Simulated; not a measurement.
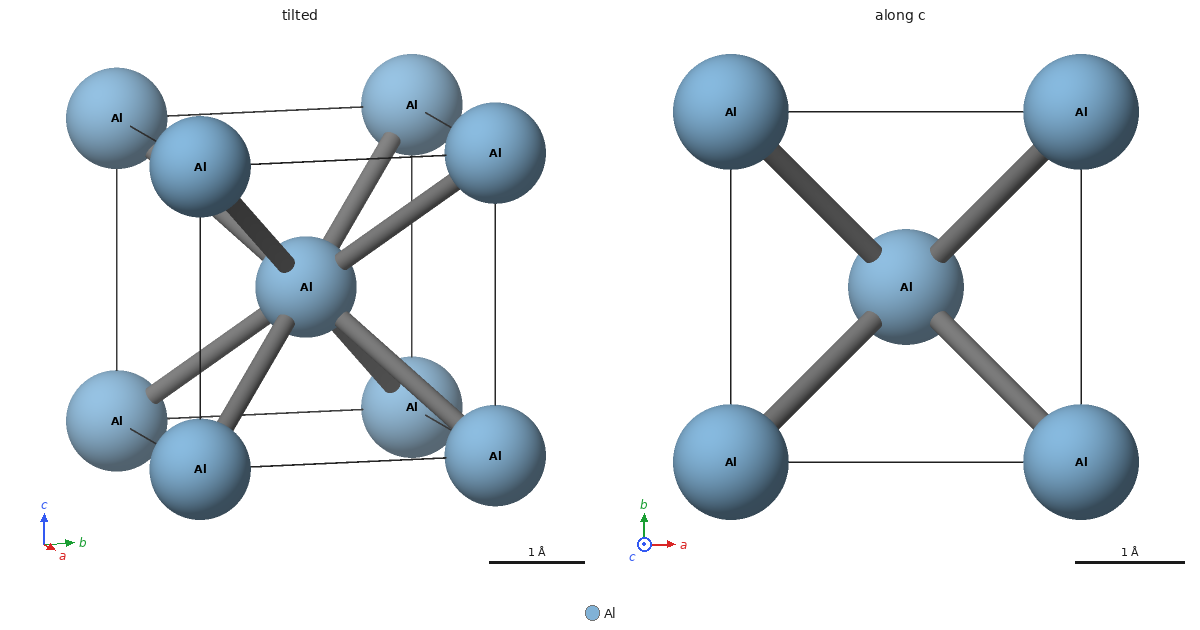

Drawn in the ball-and-stick manner and seen slightly off an axis and along the c axis. The lines enclose the conventional unit cell; boundary atoms appear with their images.

> How many atoms are there in one cell?

2 (aluminium), counting shared atoms by their share.

> Which of the 230 space groups is it?

Im-3m (No. 229), with Al on 2a.

> Which atoms are bonded to Al?

Eight Al in a cubic arrangement at about 2.8 Å.

> Does the bonding give isolated units, chains, sheets or a framework?

The bonds build a three-dimensional framework.

Its origin is a structure listed in the Materials Project. Earlier steps of the study may have refined or changed the cell and positions. A calculation with the program used it as input.

The PBE single point behind this took 0.94 s of wall time on one thread of Intel Xeon Platinum 8259CL (Skylake/Cascade Lake), with a peak memory of 0.31 GiB. The host was shared with other jobs. The program was a development build.
